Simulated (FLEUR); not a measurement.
System: WSi2, space group I4/mmm (No. 139), 3 atoms in the primitive cell.

```cif
data_structure
_symmetry_space_group_name_H-M 'I4/mmm'
_symmetry_Int_Tables_number 139
_cell_length_a 3.2138
_cell_length_b 3.2138
_cell_length_c 7.8299
_cell_angle_alpha 90.000
_cell_angle_beta 90.000
_cell_angle_gamma 90.000
_cell_volume 80.87
loop_
_atom_site_label
_atom_site_type_symbol
_atom_site_symmetry_multiplicity
_atom_site_Wyckoff_symbol
_atom_site_fract_x
_atom_site_fract_y
_atom_site_fract_z
_atom_site_occupancy
W1 W 2 a 0.00000 0.00000 0.00000 1
Si1 Si 4 e 0.50000 0.50000 0.16530 1
```

FLEUR MaX-R8.1 (later development tree); PBEsol, all-electron, spin-orbit coupling, no magnetisation, 9×9×9 k mesh, Fermi-Dirac smearing of 0.05 eV.

What will the band structure look like? The path is Γ–X|Y–Σ–Γ–Z–Σ1–N–P–Y1–Z|X–P.

A metal: bands cross the Fermi level along this path. The last band that the electron count would fill rises to 0.76 eV above the Fermi level between Γ and Z, leaving holes there, and the next band dips to 0.41 eV below it between Y1 and Z, holding electrons: an overlap of 1.17 eV. At P the nearest levels lie 2.19 eV below and 0.15 eV above the Fermi level.

Spin-orbit coupling is added in second variation on a limited number of bands. The k mesh is thin for a metal, so its Fermi level is uncertain. Bands are joined in order of energy, so crossings between the computed points show as kinks or gaps. In reduced coordinates of the cell that was run, X is (0, 0, 0.5), Y is (−0.084, 0.084, 0.5), Σ is (−0.292, 0.292, 0.292), Z is (0.5, 0.5, −0.5), Σ1 is (0.292, 0.708, −0.292), N is (0, 0.5, 0), P is (0.25, 0.25, 0.25) and Y1 is (0.5, 0.5, −0.084).

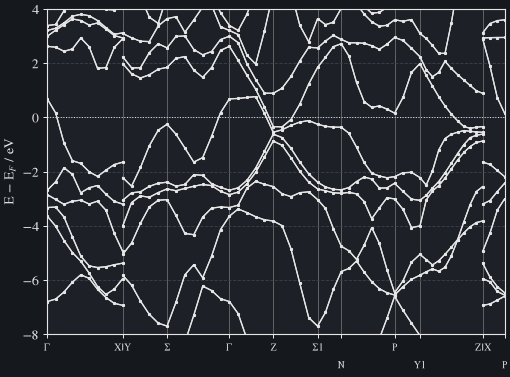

Band structure. Energies are counted from the Fermi level. The path has few k points, so lines between them are rough.

Run time: the PBEsol band structure with spin-orbit coupling behind this (3 atoms in its input) took 9.4 min (wall time) on one thread of Intel Xeon 6975P-C (Granite Rapids). The command was `inpgen -f crystal.txt -profile fastHighL; fleur_MPI; fleur_MPI (bands)`. The host was shared with other jobs.
